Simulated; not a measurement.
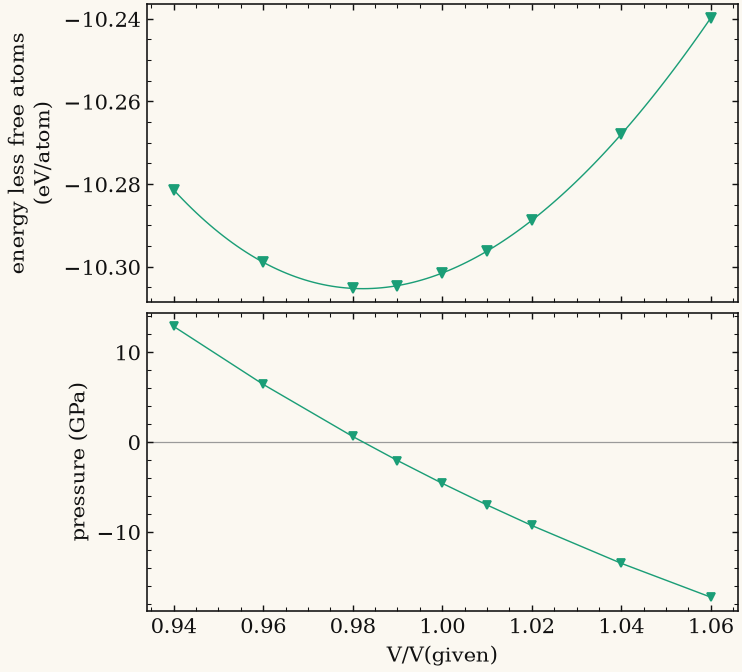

Plotted: energy less free atoms and pressure against V/V(given) for TiOs, space group Pm-3m (No. 221).

Starting cell:
```
Ti Os
1.0
     3.08000    0.00000    0.00000
     0.00000    3.08000    0.00000
     0.00000    0.00000    3.08000
Ti Os
1 1
Direct
  0.50000 0.50000 0.50000
  0.00000 0.00000 0.00000
```

Method: periodic Kohn-Sham DFT of a crystal at fixed atoms, scaled to the stated factor times the given cell; pressure positive in compression, energy less spherical unpolarised free atoms. Level: PBEsol.

```
           setting              value
            method  all-electron LAPW
        relativity             scalar
            k mesh           13×13×13
       occupations        Fermi–Dirac
    smearing width            0.03 eV
basis error target     0.5 (meV/atom)
           nucleus           Gaussian
```

V(given) is 14.61 Å³/atom.

> Give the fitted equation-of-state parameters.

A third-order Birch–Murnaghan fit gives V0 = 14.35 Å³/atom, B0 = 267 GPa and B′ = 4.3.

> What does the pressure do across the range?

It falls from 12.9 GPa at V/V(given) 0.94 to −17.3 GPa at 1.06, and changes sign near 0.98.

Note: no spin-orbit coupling on heavy atoms.

Cost: 9 timed runs behind this (inputs of 2 atoms) took 22 to 28 s of wall time each (median 24 s), on one thread of Intel Xeon Platinum 8488C (Sapphire Rapids). Launch command: `dft run input.yaml --threads 1 --pin off --max-ram 3072MiB --backend cpu --events-out ev --progress --plain --runs-dir out`. The hosts were shared with other jobs. The program was a development build.
